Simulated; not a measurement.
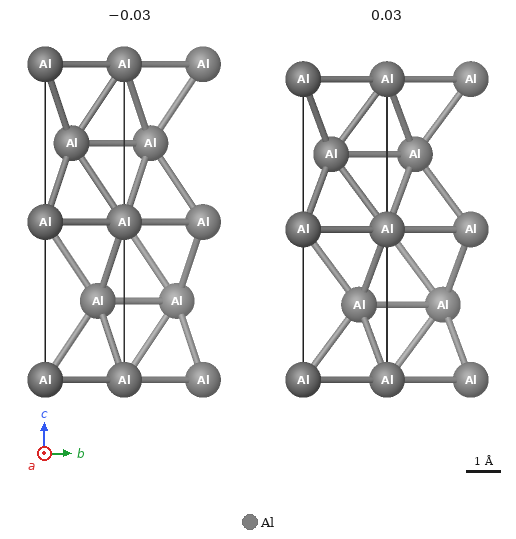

A crystal of Al (set up in P6_3/mmc), under biaxial strain in the a–b plane (c relaxed, atoms fixed by symmetry), with energies (extrapolated to zero smearing) counted from the relaxed crystal, which is the row at zero. The picture shows the first and the last member. A ball-and-stick model of the cell of the calculation, repeated 1 × 2 × 1 with one cell outlined, seen along the a axis.

Computed with an electronic-structure code: DFT PBEsol+D3(BJ), scalar-relativistic, plane waves, PAW. Set-up: plane-wave cutoff 420 eV; k-point mesh 24 × 24 × 6; occupations gaussian; smearing width 0.1 eV; no spin polarisation; force threshold 0.008 eV/Å.

```tsv
strain	energy (meV/atom)	a (Å)	c (Å)
−0.03	17.58	2.717	9.414
−0.02	7.40	2.745	9.301
−0.01	?	?	?
0.0	0.00	2.801	9.193
0.01	2.17	2.829	9.135
0.02	7.31	2.857	9.062
0.03	14.23	2.885	8.971
```

Q: One row is withheld. What does the calculation give there?

A: A parabola through three neighbouring rows (−0.03, −0.02, 0.0) gives, with Lagrange weights, (−0.3333)(17.58) + (1.0000)(7.40) + (0.3333)(0.00) = 1.54 meV/atom. The calculation gives 1.40 meV/atom (a = 2.773 Å, c = 9.259 Å). The estimate is 0.14 meV/atom too high. From the first member to the last: Al–Al 2.717 → 2.885 Å, Al–Al 2.828 → 2.794 Å.

The whole series:

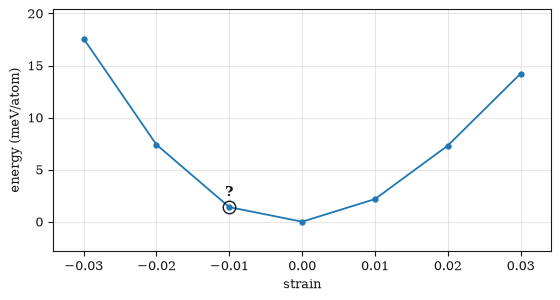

Whether another phase lies lower wasn't checked.

Wall times with 4 atoms in the input, where recorded: PBEsol+D3(BJ) single point, 13 s on one thread of Arm Neoverse V1; PBEsol+D3(BJ) cell relaxation (6 runs), 23 to 44 s each on one thread of Arm Neoverse V2. Launch command: `dft run input.yaml --threads 1 --pin off --max-ram 2560MiB --backend cpu --events-out ev --progress --plain --runs-dir out`. This isn't a like-for-like benchmark. The hosts were shared, and the program was a development build.
